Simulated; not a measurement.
## Ru₄S: geometry relaxation (part 2 of 2)

The same run, continued: Ru₄S (slab, 5 atoms in the cell); DFT PBE, scalar-relativistic, plane waves, PAW, PAW set soft_1, no spin polarisation; cutoff 420 eV, 12×12×1 k-mesh, Gaussian smearing of 0.1 eV. The structure derives from an entry of the Crystallography Open Database. The input holds or restrains some coordinates.

Geometry of the input (Å; fractional positions):
```
2.7198  0.0000  0.0000
-1.3599  2.3554  0.0000
0.0000  0.0000  21.8663
Ru 0.6667  0.3333  0.1829
Ru 0.3333  0.6667  0.2812
Ru 0.6667  0.3333  0.3791
Ru 0.3333  0.6667  0.4741
S  0.6667  1.3333  0.5549
```

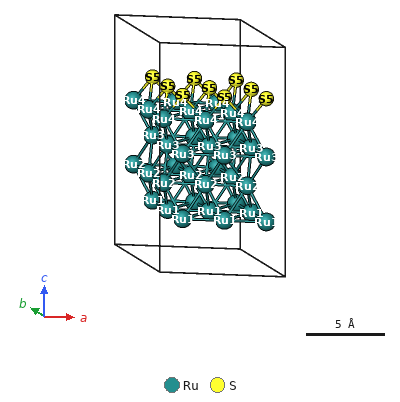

The geometry at step 2 of the log (ball-and-stick view of the 3 × 3 repeat of the cell, with the vacuum cut short, seen slightly off an axis; atoms are numbered from 1 in the order of the input).

```
WARN: The output density's exchange-correlation potential varies sharply where the density is thin. Do not read a vacuum level from v_tot or v_xc, or from such a field of the output density. On a cell that repeats whose density bears no net charge and no dipole along the vacuum's axis use v_es (v_loc + v_h of the components); under efield.dipole_correction with no amplitude use v_es + v_field, which holds any external_charges[].barrier, or the levels of the report's work_function block, which leave it out; under a non-zero efield.amplitude the vacuum is tilted and has no level; on a cell that repeats and bears such a dipole with no correction it is tilted too, and efield.dipole_correction with no amplitude gives each side of its ramp a level where efield: is served; in a cell that repeats whose density bears a net charge (total_charge, or a fill off its count) it is curved and has none; of a slab under crystal.periodic whose density bears no net charge use v_es, which has a level on each side, short of where the two are joined; of another it falls or rises all the way out and has none; of a slab beside external_charges read slab_vacuum_level instead, which it has where they leave it neutral. The grid or the basis barely resolves most such structure, and the values can differ between equally converged runs; as a rule a tighter scf.convergence.dr2_threshold does not remove it. Where the density itself ripples (under the LDA too) a higher basis.ecutwfc lessens it. The files hold the spikes' plane waves up to the density's cutoff. Files: v_tot_of_output_density and the like, and their columns of v_z.tsv (output.write_potential); v_xc_of_output_density and the like, and their columns of v_comp_z.tsv (output.write_potential_components). Measured: with its Gaussian average of σ = 0.25 Å subtracted twice, the exchange-correlation potential is over 0.1 eV at 90 of the grid points where the equally averaged density (valence and model cores) is under 1e-3 e/Å³, and 0.387 eV at the most among them, at an averaged density of 6.5e-8 e/Å³. The input density's (outcome.potential() and, of a run that writes arrays, v_tot and v_xc) is over 0.1 eV, so measured, at 54 points of its own thin density, 0.135 eV at the most. See output.write_potential in the manual, Limitations
SCF converged after 5 iterations
Free energy (F): -24415.512685 eV
Harris-Foulkes:  -24415.512685 eV  (|F-HF|=2.60e-8)
Internal energy: -24415.483019 eV  (E = F + TS)
E sigma→0 (E₀):  -24415.497852 eV
Entropy (-TS):   -0.029665 eV (-5.933 meV/atom)
Fermi energy:    7.793658 eV
Dipole field:    D = 0.025342 V/Å  (p = 0.019618 e·Å, saw-weighted, corrected)
Work function:   Φ+ = 4.5259 eV   Φ− = 5.0800 eV
Levels:          The Fermi level and band energies are counted from a zero that moves with the ramp; work functions are not
--- Per-component energies (eV) ---
  E_band       = -1220.212284
  E_kinetic    = 1948.649294
  E_local      = -88604.738866  (includes V_loc(G=0)·N_el)
  E_nonlocal   = 1688.063470
  E_hartree    = 42922.430959
  E_xc         = -768.556641
  E_vxc        = -942.206321  (∫ρ·V_xc dr)
  E_paw        = -14615.742728  (= ΣΔE_a)
  E_vpaw       = -1155.643061  (= ΣTr[D̂ρ^β])
  E_aug_tail   = 0.002552  (compensation charges beyond the density's cutoff)
  E_efield     = 0.000249  (sawtooth field / dipole correction)
  E_vefield    = 0.785575  (∫n·V_field dr)
  E_ewald      = 33014.408692
  E_smearing   = -0.029665  (= −TS)
  E_closure    = -0.000000  (closes the sum)
  Σ components = -24415.512685   (vs F -24415.512685, Δ=0.00e0)
--- Forces (eV/Å), atoms counted from 1 ---
  atom   1  Ru     0.00000000     0.00000000     0.72130907
  atom   2  Ru    -0.00000000    -0.00000000    -0.81633027
  atom   3  Ru    -0.00000000     0.00000000    -1.34086053
  atom   4  Ru     0.00000000    -0.00000000     1.43515103
  atom   5  S      0.00000000     0.00000000     0.00072836
  max |Σ_I F_I| component: 2.33e-6 eV/Å
--- Band table (eV; the first three rows and the last of 19) ---
  k-point 0: bands = ["-65.6590", "-65.3781", "-65.2778", "-64.8266", "-35.9878", "-35.5454", "-35.2594", "-35.2594", "-35.0866", "-34.9584", "-34.9584", "-34.8711", "-34.8711", "-34.6891", "-34.4049", "-34.4049", "-8.9386", "-0.1689", "0.6898", "1.5463", "2.2206", "3.4610", "4.4319", "4.4319", "4.9120", "4.9120", "5.0984", "5.3369", "5.3369", "5.3439", "5.8624", "5.8624", "6.3300", "6.3300", "6.6316", "7.4587", "7.4587", "8.4168", "8.4168", "8.6038", "8.8991", "8.8991"]
  k-point 1: bands = ["-65.6514", "-65.3704", "-65.2727", "-64.8203", "-35.9719", "-35.5432", "-35.3126", "-35.2721", "-35.0994", "-34.9913", "-34.9716", "-34.9145", "-34.8802", "-34.6875", "-34.4501", "-34.4158", "-8.7912", "0.0590", "0.9029", "1.7572", "2.4379", "3.4309", "4.2066", "4.6062", "4.7503", "4.8106", "5.0528", "5.3035", "5.3730", "5.5089", "5.5665", "5.9276", "6.1976", "6.3209", "6.5015", "7.3266", "7.3953", "7.8124", "8.4008", "8.8530", "8.9486", "10.1359"]
  k-point 2: bands = ["-65.6306", "-65.3494", "-65.2589", "-64.8031", "-35.9294", "-35.5585", "-35.4301", "-35.3069", "-35.1820", "-35.0735", "-35.0068", "-34.9902", "-34.9052", "-34.6920", "-34.5682", "-34.4454", "-8.3585", "0.6615", "1.4219", "2.2482", "2.8495", "3.2786", "3.7716", "4.3176", "4.5615", "4.8035", "5.0533", "5.0836", "5.2833", "5.3590", "5.8591", "5.9982", "6.0634", "6.2850", "6.6855", "6.8777", "7.3386", "7.8309", "8.3454", "8.9191", "9.0484", "9.8538"]
  k-point 18: bands = ["-65.5302", "-65.2396", "-65.2004", "-64.7203", "-35.8504", "-35.7901", "-35.7752", "-35.5008", "-35.4816", "-35.4158", "-35.3122", "-35.1561", "-35.1267", "-34.8795", "-34.8165", "-34.6930", "-4.8560", "0.4985", "1.0538", "2.5882", "2.9830", "3.1065", "3.3771", "3.4233", "3.9745", "4.0748", "4.1509", "4.7999", "5.1918", "5.7677", "5.8216", "5.9586", "6.5804", "7.1898", "8.4261", "8.4624", "8.4960", "8.7524", "8.9198", "9.9052", "14.4922", "14.6590"]
--- Relaxed structure (3 steps of the walk, 3 accepted, 0 SCFs on fresh bases) ---
  F+E_penalty+E_count = -24415.51268484 eV   max|allowed force component| = 7.284e-4 eV/Å
  atoms:
    - { symbol: Ru, position: [0.6666666666666666, 0.3333333333333333, 0.1829295714] }
    - { symbol: Ru, position: [0.33333333333333337, 0.6666666666666667, 0.2811778374000001] }
    - { symbol: Ru, position: [0.6666666666666666, 0.3333333333333333, 0.37908162850000005] }
    - { symbol: Ru, position: [0.33333333333333337, 0.6666666666666667, 0.4740774823000001] }
    - { symbol: S, position: [0.6666666666666666, 1.3333333333333333, 0.5551792282220769] }
```

Trajectory as extended XYZ (Å, eV, eV/Å), 3 frames, from step=1 to step=3:
```
5
Lattice="2.7198 0.0000 0.0000 -1.3599 2.3554 0.0000 0.0000 0.0000 21.8663" Properties=species:S:1:pos:R:3:forces:R:3 step=1 energy=-24415.51250
Ru    1.3599    0.7851    4.0000    0.0000   0.0000   0.7205
Ru    0.0000    1.5703    6.1483    0.0000   0.0000  -0.8159
Ru    1.3599    0.7851    8.2891    0.0000   0.0000  -1.3602
Ru    0.0000    1.5703   10.3663    0.0000   0.0000   1.3956
S     0.0000    3.1406   12.1337    0.0000   0.0000   0.0589
5
Lattice="2.7198 0.0000 0.0000 -1.3599 2.3554 0.0000 0.0000 0.0000 21.8663" Properties=species:S:1:pos:R:3:forces:R:3 step=2 energy=-24415.51264
Ru    1.3599    0.7851    4.0000    0.0000   0.0000   0.7213
Ru    0.0000    1.5703    6.1483    0.0000   0.0000  -0.8158
Ru    1.3599    0.7851    8.2891    0.0000   0.0000  -1.3502
Ru    0.0000    1.5703   10.3663    0.0000   0.0000   1.4161
S     0.0000    3.1406   12.1368    0.0000   0.0000   0.0287
5
Lattice="2.7198 0.0000 0.0000 -1.3599 2.3554 0.0000 0.0000 0.0000 21.8663" Properties=species:S:1:pos:R:3:forces:R:3 step=3 energy=-24415.51269
Ru    1.3599    0.7851    4.0000    0.0000   0.0000   0.7213
Ru    0.0000    1.5703    6.1483    0.0000   0.0000  -0.8163
Ru    1.3599    0.7851    8.2891    0.0000   0.0000  -1.3409
Ru    0.0000    1.5703   10.3663    0.0000   0.0000   1.4352
S     0.0000    3.1406   12.1397    0.0000   0.0000   0.0007
```

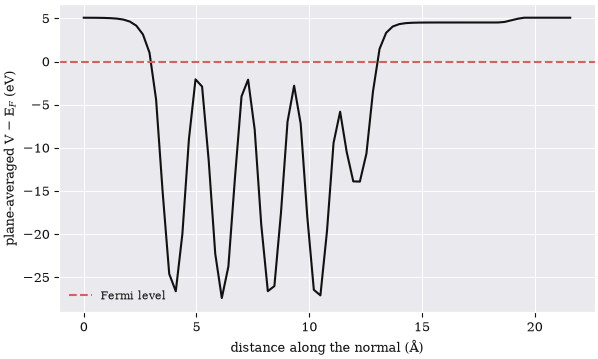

Plane average of the electrostatic potential energy of an electron across the cell, from the Fermi level. The vacuum level lies 4.53 eV above the Fermi level on the upper side and 5.08 eV on the lower.

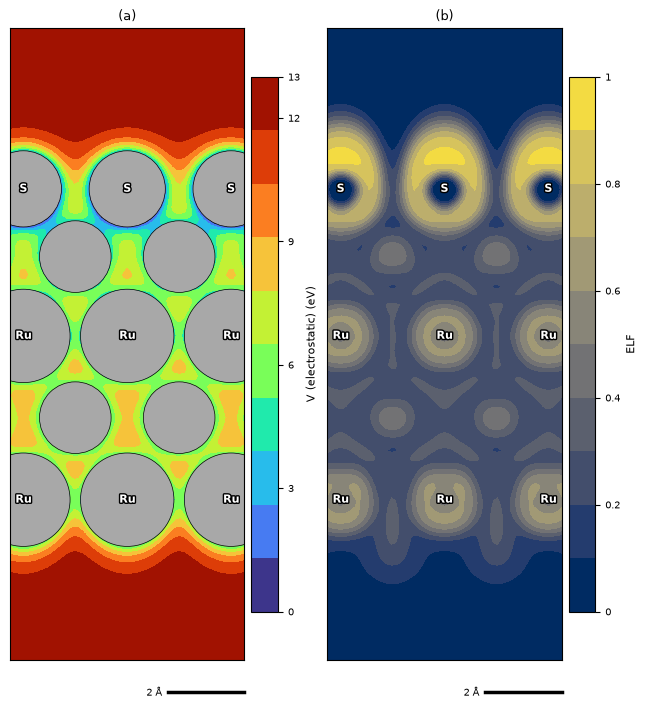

(a) electrostatic potential energy of an electron; (b) electron localisation function on the (11̄0) plane of the calculation cell, a cut from vacuum to vacuum. Grey discs, where drawn, cover atomic cores. The section cuts through Ru and S sites. Ru–Ru (2.72 Å): the ELF is about 0.30 at the midpoint; no shared electron pair. The strong features right at Ru lie inside the PAW spheres (semicore, d or f shells) and say nothing about bonding. The fields are those of the smooth PAW valence density.

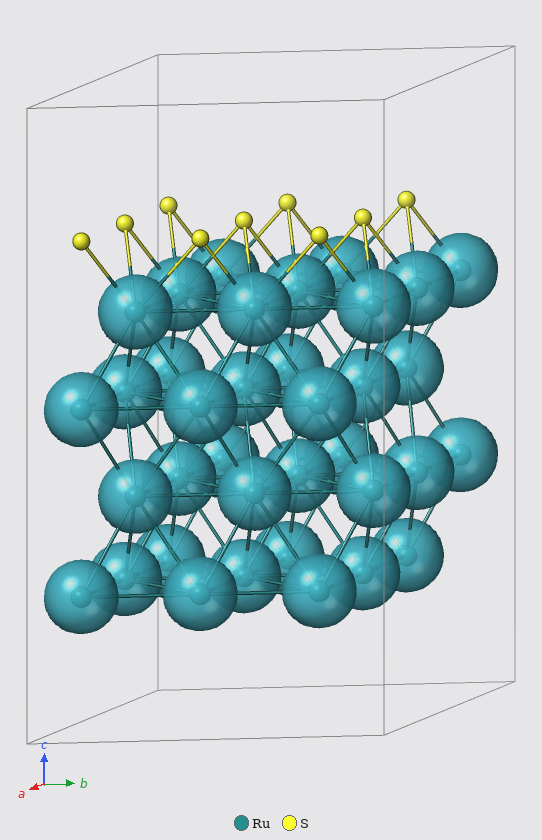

Isosurface of the valence pseudo-density at 1.5 e/Å³ (cyan), seen slightly off an axis. Sticks mark near contacts. At this value the density breaks into separate islands; it holds about 60 % of the electrons treated as valence (semicore included). It is pinched off along the Ru–S (2.37 Å), Ru–Ru (2.60 Å), Ru–Ru (2.65 Å) and Ru–Ru (2.72 Å) contacts. On the grid the lowest density along these lines, outside the cores, is 0.63 e/Å³ (Ru–S, 2.37 Å), 0.46 e/Å³ (Ru–Ru, 2.60 Å), 0.43 e/Å³ (Ru–Ru, 2.65 Å) and 0.37 e/Å³ (Ru–Ru, 2.72 Å).

Key numbers:

```json
{"quantity": "outcome", "value": "converged under the restraints of the input"}
{"quantity": "electrons treated", "value": "70"}
{"quantity": "free energy", "value": "−24415.5127 eV"}
{"quantity": "work function, top face", "value": "4.53 eV"}
{"quantity": "work function, bottom face", "value": "5.08 eV"}
{"quantity": "Fermi energy", "value": "7.794 eV"}
{"quantity": "gap on the k-point mesh", "value": "none (metallic)"}
{"quantity": "final volume", "value": "140.08 Å³"}
{"quantity": "work function (upper face)", "value": "4.53 eV"}
{"quantity": "largest force (length of the vector) at the end, held atoms and coordinates included", "value": "1.435 eV/Å"}
{"quantity": "wall time", "value": "33 s"}
{"quantity": "peak memory", "value": "0.47 GiB"}
```

Notes:

The program warns: the exchange-correlation potential is rough where the density is thin.

Hardware: one thread of Intel Xeon Platinum 8259CL (Skylake/Cascade Lake). The host was shared, and the program was a development build.
